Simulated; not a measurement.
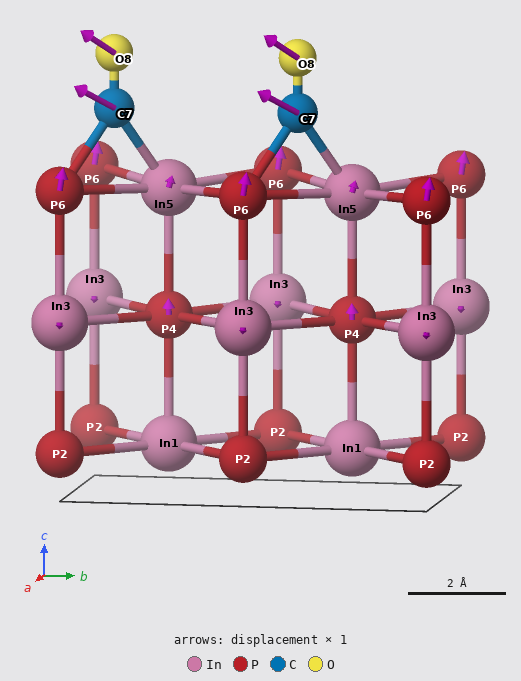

This is a constrained relaxation of a slab of composition In₃P₃CO (cut from the Fm-3m phase). The starting structure is drawn; purple arrows show the displacements, at their true length.

Style: ball-and-stick. Shown: the 1 × 2 repeat of the cell, outlined in the plane, without the vacuum, slightly off an axis.

Case: CO put at a bridge In-P site. The slab is the (1 0 0) face of InP with CO on it. 2 atoms are held fixed.

Computed with DFT PBEsol, scalar-relativistic, plane waves, PAW. (plane-wave cutoff 420 eV; k-point mesh 8 × 8 × 1; occupations gaussian; smearing width 0.1 eV; no spin polarisation; dipole correction; atoms relaxed in a fixed cell; force threshold 0.03 eV/Å; at most 70 steps)

What did the optimiser do to the structure, and how much energy did it gain?

C7 moves most: 1.14 Å at 62° to the normal (+c side). Largest moves by element: C 1.14 Å, O 1.01 Å, P 0.50 Å, In 0.26 Å. The lattice vectors keep their values. Among the contacts that change: In5–C7 2.238 → 3.212 Å, In3–P6 2.755 → 3.388 Å, P6–C7 2.118 → 1.688 Å, In1–P4 2.686 → 3.036 Å. Among the angles between lasting bonds that change: P6–C7–O8 139.9° → 178.9°, In5–P6–C7 133.3° → 107.2°, P4–In3–P4 177.7° → 161.8°. The energy falls by 0.757 eV per cell of the calculation in 16 accepted moves (17 points after the start). Largest force component: 1.6 eV/Å at the start, 0.018 eV/Å at the end. 1 step only repeated the SCF at the same geometry.

Limits of the set-up: the periodic images lie only 3.9 Å apart, so the values are limited by the cell's size.

Run time: the PBEsol relaxation behind this (8 atoms in its input) took 3 min of wall time on 2 threads of Intel Xeon 6975P-C (Granite Rapids), with a peak memory of 0.75 GiB. Command: `dft run input.yaml --threads 2 --pin off --max-ram 5120MiB --backend cpu --events-out ev --progress --plain --runs-dir out`. The host was shared, and the program was a development build.
